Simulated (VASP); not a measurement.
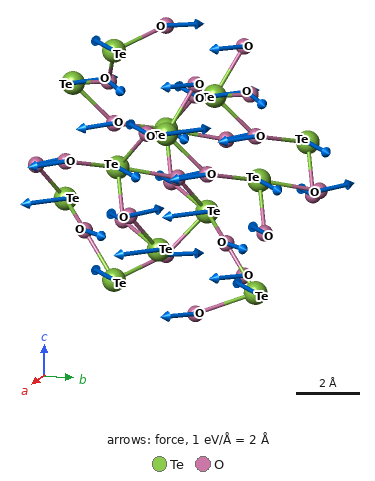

Starting geometry of solid TeO$_{2}$ (set up in P4_12_12) with the computed forces as blue arrows. The picture is a ball-and-stick view of the atoms within 5.0 Å of the atom that moves most (axes of the cell of the calculation), seen slightly off an axis.

The run lets cell and atoms move.

Computed with Kohn-Sham DFT of a periodic cell, LDA, VASP PAW LDA potentials, recommended (VASP 6.6.1).

Input
```
SYSTEM = TeO2
PREC = Accurate
ENCUT = 600
EDIFF = 1E-7
ISMEAR = -1
SIGMA = 0.05
LREAL = .False.
LASPH = .True.
NELM = 100
ALGO = Fast
ISIF = 3
LWAVE = .False.
LCHARG = .False.
IBRION = 2
NSW = 60
EDIFFG = -0.02
KPAR = 8
```

Launched with:
```bash
cat potpaw_LDA.64/Te/POTCAR potpaw_LDA.64/O/POTCAR > POTCAR
mpirun -np 8 vasp_std > vasp.out
```

Q: Is this structure relaxed? If not, where do the atoms go?

A: It isn't relaxed: the largest force vector, on Te atoms, is 0.81 eV/Å. The final displacements have little in common with the starting forces (cosine between the two patterns 0.25). After 20 geometry steps the energy has fallen by 27.6 meV per atom. The largest force component goes from 0.57 to 0.0077 eV/Å. Pressure: −4.22 GPa at the start and −0.06 GPa at the end. The largest moves relative to the cell, 0.13 Å, are those of O atoms. By element the largest moves are O 0.13 Å, Te 0.07 Å. Cell: a = b 4.796 → 4.725 Å (−1.5 %), c 7.626 → 7.356 Å (−3.5 %). Volume −6.4 %. Among the contacts that change: O–Te 2.087 → 2.110 Å, O–Te 1.919 → 1.915 Å. Bond angles that change, for instance: Te–O–Te 140.8° → 137.8°, O–Te–O 98.3° → 100.4°. The space group stays P4_12_12 (No. 92). At step 1 the optimiser overshot: the energy rose above the start, and later steps came back.

Run time: the LDA cell relaxation behind this (12 atoms in its input) took 7.5 min on 8 MPI ranks of AMD EPYC 9R45 (Zen 5). The host was shared with other jobs.
